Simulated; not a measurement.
A periodic structure is given below.

```xyz
2
Lattice="3.7412 0.0000 0.0000 0.0000 3.7412 0.0000 0.0000 0.0000 3.7412" Properties=species:S:1:pos:R:3 pbc="T T T"
Eu    0.0000    0.0000    0.0000
Zn    1.8706    1.8706    1.8706
```

Say what kind of structure these coordinates give.

Answer. The structure is one of EuZn. It belongs to space group Pm-3m (No. 221) and has a primitive cubic lattice. In terms of structure types, this is caesium chloride (CsCl, B2) type. Cell content 1 Eu, 1 Zn; Z = 1. Eu is linked to eight Zn in a cubic arrangement at 3.24 Å. The coordination shell of Zn holds eight Eu in a cubic arrangement at 3.24 Å. The bonds build a three-dimensional framework.

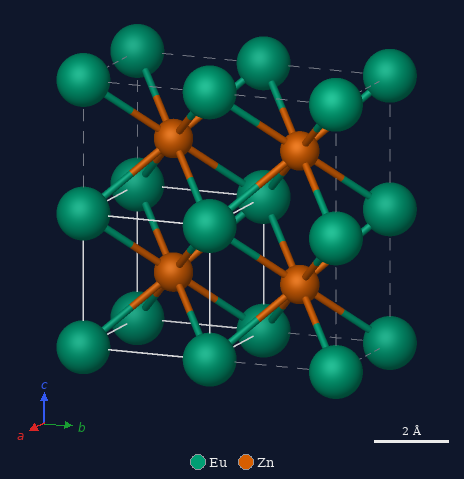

Ball-and-stick representation of a periodic structure, projected slightly off an axis. The drawing covers 1×2×2 cells, and the solid lines enclose one conventional unit cell. Colours: europium teal, zinc orange.

The cell started as a structure listed in the Materials Project. Earlier steps of the study may have refined or changed the cell and positions. A calculation with the program used it as input.

Cost: the PBE single point behind this (2 atoms in its input) needed 3.8 s of wall time on one thread of Arm Neoverse V2, with a peak memory of 0.31 GiB. The command was `dft run input.yaml --threads 1 --pin off --max-ram 2048MiB --backend cpu --events-out ev --progress --plain --runs-dir out`. The host was shared with other jobs. The program was a development build.
